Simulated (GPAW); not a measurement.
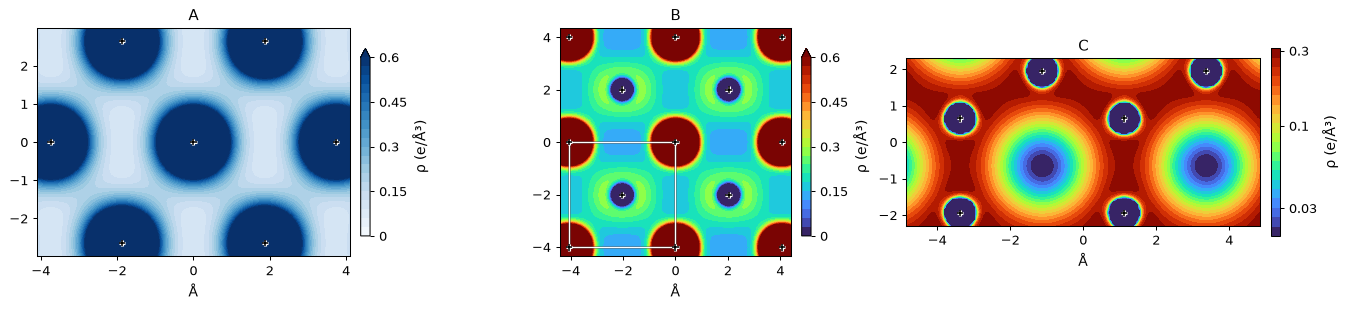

The valence electron density of 3 systems, each on a plane through atoms (crosses mark nuclei in the plane).

Theory: Kohn-Sham DFT of a periodic cell, LDA, GPAW PAW data sets (gpaw-data 1.2.1) (GPAW).

System 1: TiAl, the (110) plane of the conventional cell. Space group P4/mmm; computed pressure about −7 GPa in this cell.

```cif
data_structure
_symmetry_space_group_name_H-M 'P 1'
_symmetry_Int_Tables_number 1
_cell_length_a 2.8373
_cell_length_b 2.8373
_cell_length_c 4.0591
_cell_angle_alpha 90.000
_cell_angle_beta 90.000
_cell_angle_gamma 90.000
_cell_volume 32.68
loop_
_atom_site_label
_atom_site_type_symbol
_atom_site_fract_x
_atom_site_fract_y
_atom_site_fract_z
_atom_site_occupancy
Ti1 Ti 0.00000 0.00000 0.00000 1
Al1 Al 0.50000 0.50000 0.50000 1
```

System 2: Al, the (001) plane of the conventional cell. Space group P6/mmm; a generated structure, not necessarily the stable one.

System 3: Sb, the (011) plane of the conventional cell. Space group Im-3m; a cell that goes back to a database of computed crystals (as listed there, or changed since), not necessarily the ambient phase.

```
Sb
1.0
     3.74268    0.00000    0.00000
     0.00000    3.74268    0.00000
     0.00000    0.00000    3.74268
Sb
2
Direct
  0.00000 0.00000 0.00000
  0.50000 0.50000 0.50000
```

**Match each panel to its system.**

Panel A is system 3, Sb: the plane holds Sb. Sb–Sb (3.24 Å): the density is about 0.19 e/Å³ at the midpoint. Panel B is system 1, TiAl: the plane holds Ti and Al. Ti–Al (2.85 Å): the density is about 0.2 e/Å³ at the midpoint. Panel C is system 2, Al: the plane holds Al. Al–Al (2.59 Å): ρ is about 0.29 e/Å³ halfway.

Wall time of the runs: LDA single point (2 atoms), 24 s on one thread of Arm Neoverse V1; LDA band structure (2 runs), 17 to 40 s each on one thread of Arm Neoverse V2. Each time covers all that its run computed. The hosts were shared with other jobs.
